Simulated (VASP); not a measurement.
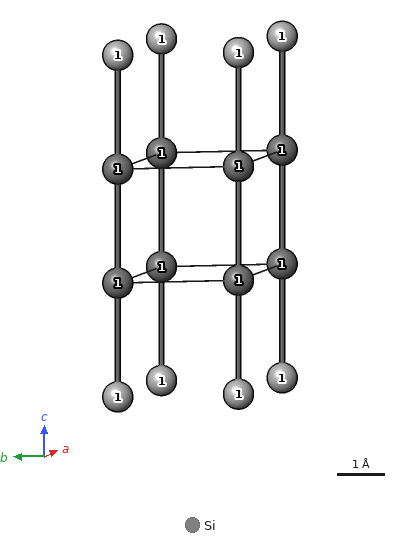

The structure as given in the input (ball-and-stick view of the cell of the calculation, seen at an oblique angle; neighbours outside the cell are drawn fainter; atoms are numbered from 1 in the order of the input).

# Core levels calculation of Si

System: Si (1 atom in the cell).
Method: Kohn-Sham DFT of a periodic cell, revPBE with D4, VASP PAW PBE potentials, recommended, no spin polarisation (VASP 6.6.1).

The structure derives from a Materials Project entry.

**OSZICAR**
```
N       E                     dE             d eps       ncg     rms          rms(c)
DAV:   1    -0.117773715643E+01   -0.11777E+01   -0.17999E+03  1422   0.508E+02
DAV:   2    -0.486226767701E+01   -0.36845E+01   -0.35307E+01  1944   0.433E+01
DAV:   3    -0.489227761527E+01   -0.30010E-01   -0.29985E-01  1704   0.428E+00
DAV:   4    -0.489233364022E+01   -0.56025E-04   -0.56024E-04  2010   0.201E-01
DAV:   5    -0.489233372867E+01   -0.88452E-07   -0.88400E-07  1680   0.540E-03    0.353E+00
DAV:   6    -0.488795192995E+01    0.43818E-02   -0.27497E-03  1722   0.341E-01    0.201E+00
DAV:   7    -0.488502733462E+01    0.29246E-02   -0.62202E-03  1554   0.530E-01    0.198E-01
DAV:   8    -0.488503533777E+01   -0.80031E-05   -0.19829E-04  1932   0.115E-01    0.550E-02
DAV:   9    -0.488503256232E+01    0.27755E-05   -0.13625E-05  1704   0.286E-02    0.121E-02
DAV:  10    -0.488503220731E+01    0.35502E-06   -0.81492E-07  1956   0.738E-03    0.644E-04
DAV:  11    -0.488503219064E+01    0.16671E-07   -0.20857E-08   912   0.136E-03
   1 F= -.56839607E+01 E0= -.56837123E+01  d E =-.496867E-03
```

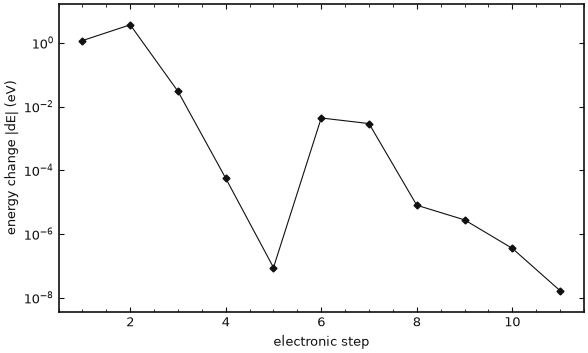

Convergence of the self-consistent field: energy change |dE| against the electronic step. It takes 11 electronic steps. The density is held fixed in the first few steps, and dE rises again when its update begins.

**Parts of OUTCAR**
```
PREC = Accurate
   ENCUT = 520
   EDIFF = 1E-7
   ISMEAR = 0
   LREAL = False
   LASPH = True
   NELM = 100
   ISIF = 2
   GGA = RE
   IVDW = 13

 ion  position               nearest neighbor table
   1  0.000  0.000  0.000-

  LATTYP: Found a hexagonal cell.
 ALAT       =     2.6205428149
 C/A-ratio  =     0.9411616463

  Lattice vectors:

 A1 = (   2.6205428149,   0.0000000000,   0.0000000000)
 A2 = (  -1.3102714075,   2.2694566494,   0.0000000000)
 A3 = (   0.0000000000,   0.0000000000,   2.4663543900)

Analysis of symmetry for initial positions (statically):
=====================================================================
 Subroutine PRICEL returns:
 Original cell was already a primitive cell.

 Routine SETGRP: Setting up the symmetry group for a
 hexagonal supercell.

 Subroutine GETGRP returns: Found 24 space group operations
 (whereof 24 operations were pure point group operations)
 out of a pool of 24 trial point group operations.

The static configuration has the point symmetry D_6h.

Analysis of symmetry for dynamics (positions and initial velocities):
=====================================================================
 Subroutine PRICEL returns:
 Original cell was already a primitive cell.

 Routine SETGRP: Setting up the symmetry group for a
 hexagonal supercell.

 Subroutine GETGRP returns: Found 24 space group operations
 (whereof 24 operations were pure point group operations)
 out of a pool of 24 trial point group operations.

The dynamic configuration has the point symmetry D_6h.

 Subroutine INISYM returns: Found 24 space group operations
 (whereof 24 operations are pure point group operations),
 and found     1 'primitive' translations

----------------------------------------------------------------------------------------

                                     Primitive cell

  volume of cell :      14.6679

  direct lattice vectors                    reciprocal lattice vectors
     2.620542815  0.000000000  0.000000000     0.381600329  0.220317053  0.000000000
    -1.310271407  2.269456649  0.000000000     0.000000000  0.440634105  0.000000000
     0.000000000  0.000000000  2.466354390     0.000000000  0.000000000  0.405456736

  length of vectors
     2.620542815  2.620542815  2.466354390     0.440634105  0.440634105  0.405456736

  position of ions in fractional coordinates (direct lattice)
     0.000000000  0.000000000  0.000000000

  ion indices of the primitive-cell ions
   primitive index   ion index
                 1           1

----------------------------------------------------------------------------------------

 KPOINTS: regular mesh

Automatic generation of k-mesh.
 Grid dimensions read from file:
 generate k-points for:   12   12   11

 Generating k-lattice:

  Cartesian coordinates                     Fractional coordinates (reciprocal lattice)
     0.031800027  0.018359754  0.000000000     0.083333333  0.000000000  0.000000000
     0.000000000  0.036719509  0.000000000     0.000000000  0.083333333  0.000000000
     0.000000000  0.000000000  0.036859703     0.000000000  0.000000000  0.090909091

  Length of vectors
     0.036719509  0.036719509  0.036859703

  Shift w.r.t. Gamma in fractional coordinates (k-lattice)
     0.000000000  0.000000000  0.000000000

 Subroutine IBZKPT returns following result:
 ===========================================

 Found    114 irreducible k-points:

 Following reciprocal coordinates:
            Coordinates               Weight
  0.000000  0.000000  0.000000      1.000000
  0.083333  0.000000  0.000000      6.000000
  0.166667  0.000000  0.000000      6.000000
  0.250000  0.000000  0.000000      6.000000
  0.333333  0.000000  0.000000      6.000000
  0.416667  0.000000  0.000000      6.000000
  0.500000  0.000000  0.000000      3.000000
  0.083333  0.083333  0.000000      6.000000
  0.166667  0.083333  0.000000     12.000000
  0.250000  0.083333  0.000000     12.000000
  0.333333  0.083333  0.000000     12.000000
  0.416667  0.083333  0.000000     12.000000
  0.166667  0.166667  0.000000      6.000000
  0.250000  0.166667  0.000000     12.000000
  0.333333  0.166667  0.000000     12.000000
  0.416667  0.166667  0.000000      6.000000
  0.250000  0.250000  0.000000      6.000000
  0.333333  0.250000  0.000000     12.000000
  0.333333  0.333333  0.000000      2.000000
  0.000000  0.000000  0.090909      2.000000
  0.083333  0.000000  0.090909     12.000000
  0.166667  0.000000  0.090909     12.000000
  0.250000  0.000000  0.090909     12.000000
  0.333333  0.000000  0.090909     12.000000
 [... further k-points ...]
   k-points           NKPTS =    114   k-points in BZ     NKDIM =    114   number of bands    NBANDS=      6
   number of dos      NEDOS =    301   number of ions     NIONS =      1
   total plane-waves  NPLWV =   7200
   dimension x,y,z NGX =    20 NGY =   20 NGZ =   18
   dimension x,y,z NGXF=    40 NGYF=   40 NGZF=   36
   ions per type =               1
   NGX,Y,Z   is equivalent  to a cutoff of  12.69, 12.69, 12.13 a.u.
   NGXF,Y,Z  is equivalent  to a cutoff of  25.38, 25.38, 24.27 a.u.
 SYSTEM =  unknown system
   PREC   = accura    normal or accurate (medium, high low for compatibility)
   ISTART =      0    job   : 0-new  1-cont  2-samecut
   ICHARG =      2    charge: 1-file 2-atom 10-const
   ISPIN  =      1    spin polarized calculation?
   LNONCOLLINEAR =      F non collinear calculations
   LSORBIT =      F    spin-orbit coupling
   LASPH  =      T    aspherical Exc in radial PAW
   ENCUT  =  520.0 eV  38.22 Ry    6.18 a.u.   4.87  4.87  4.59*2*pi/ulx,y,z
   NELM   =    100;   NELMIN=  2; NELMDL= -5     # of ELM steps
   EDIFF  = 0.1E-06   stopping-criterion for ELM
   LREAL  =      F    real-space projection
   EDIFFG = 0.1E-05   stopping-criterion for IOM
   NSW    =      0    number of steps for IOM
   IBRION =     -1    ionic relax: 0-MD 1-quasi-New 2-CG
   NFREE  =      0    steps in history (QN), initial steepest desc. (CG)
   ISIF   =      2    stress and relaxation
   ISYM   =      2    0-nonsym 1-usesym 2-fastsym
   POTIM  = 0.5000    time-step for ionic-motion
   TEBEG  =    0.0;   TEEND  =   0.0 temperature during run
   PSTRESS=    0.0 pullay stress
   NELECT =       4.0000    total number of electrons
   NUPDOWN=      -1.0000    fix difference up-down
   EMIN   =  10.00;   EMAX   =-10.00  energy-range for DOS
   EFERMI =   0.00;   METHOD = LEGACY
   ISMEAR =     0;   SIGMA  =   0.05  broadening in eV -4-tet -1-fermi 0-gaus
   EFERMI_NEDOS =   21; number of points for ismear=-14 and -15
   IALGO  =     38    algorithm
   IMIX   =      4    mixing-type and parameters
     AMIX     =   0.40;   BMIX     =  1.00
     AMIX_MAG =   1.60;   BMIX_MAG =  1.00
  volume/ion in A,a.u.               =      14.67        98.98
  Fermi-wavevector in a.u.,A,eV,Ry     =   1.061627  2.006184 15.334472  1.127052
  Thomas-Fermi vector in A             =   2.197050
   LORBIT       =      0    0 simple, 1 ext, 2 COOP (PROOUT), +10 PAW based schemes
   GGA     = RE    functional components
   LHFCALC =     F    Hartree Fock is set to
   AEXX    =    0.0000 exact exchange contribution
   IVDW    =    13    specifies the selected vdW correction
   VDW_S6         =  1.00000000  s6, scaling of the dipole-dipole dispersion
   VDW_S8         =  1.74676530  s8, scaling of the dipole-quadrupole dispersion
   VDW_A1         =  0.53634900  a1, scaling of the critical radii
   VDW_A2         =  3.07261485  a2, offset of the critical radii
   VDW_S9         =  1.00000000  s9, scaling of the three-body dispersion
   VDW_RADIUS     = 31.75063494  two-body interaction cutoff (in Angstroms)
   VDW_CNRADIUS   = 15.87531747  CN, coordination number cutoff (in Angstroms)
   LEPSILON=     F    determine dielectric tensor
   LRPA    =     F    only Hartree local field effects (RPA)
 non-spin polarized calculation
 Gauss-broadening in eV      SIGMA  =   0.05
  energy-cutoff  :      520.00
  volume of cell :       14.67
 maximum number of plane-waves:       408
 NGX is ok and might be reduce to    20
   NGX =  9   NGY =  9   NGZ =  9

 number of electron       4.0000000 magnetization

 Free energy of the ion-electron system (eV)
  ---------------------------------------------------
  ext. energy  EPLUGINS =         0.00000000
  ---------------------------------------------------
  free energy    TOTEN  =        -4.88503219 eV

  energy without entropy =       -4.88453532  energy(sigma->0) =       -4.88478376

 the core state eigenenergies are
   1-  1s  -1771.1068  2s   -124.8324  2p    -80.8759

 E-fermi :   9.7182     XC(G=0): -11.0580     alpha+bet :-16.3517

 val. band max:        9.7159083590   @ k =   0.3333   0.2500   0.4545
 cond. band min:       9.7679527358   @ k =   0.4167   0.1667   0.0000
 fundamental gap:      0.0520443768
 Fermi energy:         9.7181644697

 k-point     1 :       0.0000    0.0000    0.0000
  band No.  band energies     occupation
      1      -4.3881      2.00000
      2      17.1979      0.00000
      3      17.7912      0.00000
      4      20.1894      0.00000
      5      20.1894      0.00000
      6      21.9859      0.00000

 k-point     2 :       0.0833    0.0000    0.0000
  band No.  band energies     occupation
      1      -4.1929      2.00000
      2      16.4223      0.00000
      3      17.9548      0.00000
      4      18.9970      0.00000
      5      19.0305      0.00000
      6      22.0824      0.00000

 k-point     3 :       0.1667    0.0000    0.0000
  band No.  band energies     occupation
      1      -3.6086      2.00000
      2      13.8416      0.00000
      3      17.5940      0.00000
      4      18.0227      0.00000
      5      18.4445      0.00000
      6      22.2400      0.00000

 k-point     4 :       0.2500    0.0000    0.0000
  band No.  band energies     occupation
      1      -2.6394      2.00000
      2      10.7204      0.00000
      3      16.4385      0.00000
      4      17.3455      0.00000
      5      19.2547      0.00000
      6      22.8641      0.00000

 k-point     5 :       0.3333    0.0000    0.0000
  band No.  band energies     occupation
      1      -1.2931      2.00000
      2       7.7171      2.00000
      3      15.6064      0.00000
      4      16.7607      0.00000
      5      20.3693      0.00000
      6      24.0039      0.00000

 [... the levels of 27 k-points are left out ...]

 k-point    33 :       0.2500    0.1667    0.0909
  band No.  band energies     occupation

------------------------ aborting loop because EDIFF is reached ----------------------------------------

  DFT-D4 for vdW energy calculation

  Edisp (eV):   -0.79893

  FORCE on cell =-STRESS in cart. coord.  units (eV):
  Direction    XX          YY          ZZ          XY          YZ          ZX
  --------------------------------------------------------------------------------------
  -------------------------------------------------------------------------------------
  Total      -0.55266    -0.55266    -0.06676     0.00000    -0.00000     0.00000
  in kB     -60.36724   -60.36724    -7.29258     0.00000    -0.00000     0.00000
  external pressure =      -42.68 kB  Pullay stress =        0.00 kB

 VOLUME and BASIS-vectors are now :
 -----------------------------------------------------------------------------
  energy-cutoff  :      520.00
  volume of cell :       14.67
      direct lattice vectors                 reciprocal lattice vectors
     2.620542815  0.000000000  0.000000000     0.381600329  0.220317053  0.000000000
    -1.310271407  2.269456649  0.000000000     0.000000000  0.440634105  0.000000000
     0.000000000  0.000000000  2.466354390     0.000000000  0.000000000  0.405456736

 POSITION                                       TOTAL-FORCE (eV/Angst)
 -----------------------------------------------------------------------------------
      0.00000      0.00000      0.00000         0.000000      0.000000      0.000000
 -----------------------------------------------------------------------------------
    total drift:                                0.000000      0.000000      0.000000

  FREE ENERGIE OF THE ION-ELECTRON SYSTEM (eV)
  ---------------------------------------------------
  free  energy   TOTEN  =        -5.6839607470 eV

  energy  without entropy=       -5.6834638798  energy(sigma->0) =       -5.68371231
```

**CONTCAR**
```
Si
   1.00000000000000
     2.6205428148999999    0.0000000000000000    0.0000000000000000
    -1.3102714074999999    2.2694566493999999    0.0000000000000000
     0.0000000000000000    0.0000000000000000    2.4663543899999998
  Si
     1
Direct
     0.0000000000000000    0.0000000000000000    0.0000000000000000

  0.00000000E+00  0.00000000E+00  0.00000000E+00
```

This output came from the following input.

**INCAR**
```
PREC = Accurate
ENCUT = 520
EDIFF = 1E-7
ISMEAR = 0
SIGMA = 0.05
LREAL = False
LASPH = True
NELM = 100
ALGO = Normal
ISIF = 2
LWAVE = False
LCHARG = False
GGA = RE
IVDW = 13
ICORELEVEL = 1
```

**KPOINTS**
```
regular mesh
0
Gamma
  12 12 11
```

**POSCAR**
```
Si
1.0
    2.6205428149      0.0000000000      0.0000000000
   -1.3102714075      2.2694566494      0.0000000000
    0.0000000000      0.0000000000      2.4663543900
Si
1
Direct
    0.0000000000      0.0000000000      0.0000000000
```

Command:
```bash
cat potpaw_PBE.64/Si/POTCAR > POTCAR
mpirun -np 1 vasp_std > vasp.out
```

**Results in brief**

- outcome: converged
- space group (tolerance 0.01 Å): P6/mmm (191)
- electrons treated: 4
- free energy: −5.6840 eV
- dispersion energy: −0.7989 eV
- Fermi energy of the self-consistent step: 9.718 eV
- gap on the k-point mesh: none (metallic)
- pressure: −4.27 GPa
- largest force (length of the vector): under 0.001 eV/Å
- hardware: 1 thread of Intel Xeon (Granite Rapids), 64 GiB of memory available, shared host
- wall time: 3.3 s
- peak memory: 0.12 GiB
